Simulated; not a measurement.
```
CELL_PARAMETERS angstrom
3.55666 0.00000 0.00000
-1.77833 3.08016 0.00000
0.00000 0.00000 15.33161
ATOMIC_POSITIONS crystal
Te 0.33333 0.66667 0.63207
Te 0.66667 0.33333 0.13207
Te 0.66667 0.33333 0.36793
Te 0.33333 0.66667 0.86793
Mo 0.33333 0.66667 0.25000
Mo 0.66667 0.33333 0.75000
```

Space group P6₃/mmc; a cell that goes back to a database of computed crystals (as listed there, or changed since), not necessarily the ambient phase; computed without spin polarisation.

Computed with DFT PBE, scalar-relativistic, plane waves, PAW.

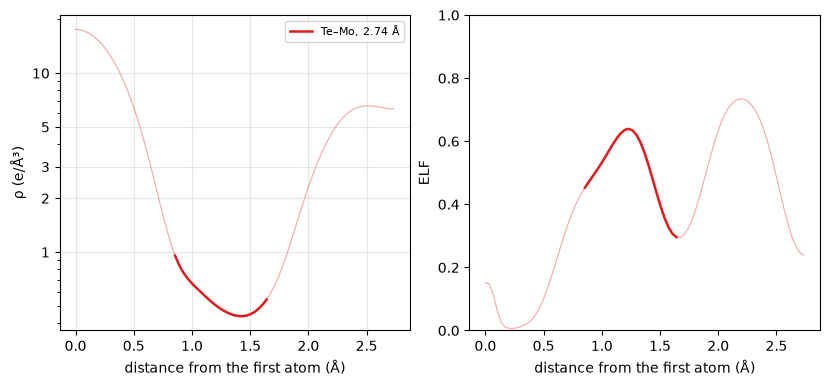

Te2Mo. Valence pseudo-density and ELF along straight lines between neighbouring atoms. Thin, pale parts lie inside the atomic spheres.

The density is the valence pseudo-density of a PAW calculation; it isn't the true density close to the nuclei.

Q: What can be read from the curves?

A: Te–Mo (2.74 Å): ρ is about 0.44 e/Å³ halfway; the ELF peaks at about 0.65 in the valence shell of Te, 1.2 Å from its nucleus, and is about 0.55 at the midpoint.

Timing: the PBE cell relaxation behind this (6 atoms in its input) took 64 s (wall time) on 4 threads of Intel Xeon at 2.7 GHz, with a peak memory of 0.73 GiB. The host was shared, so the time is rough. The program was a development build.
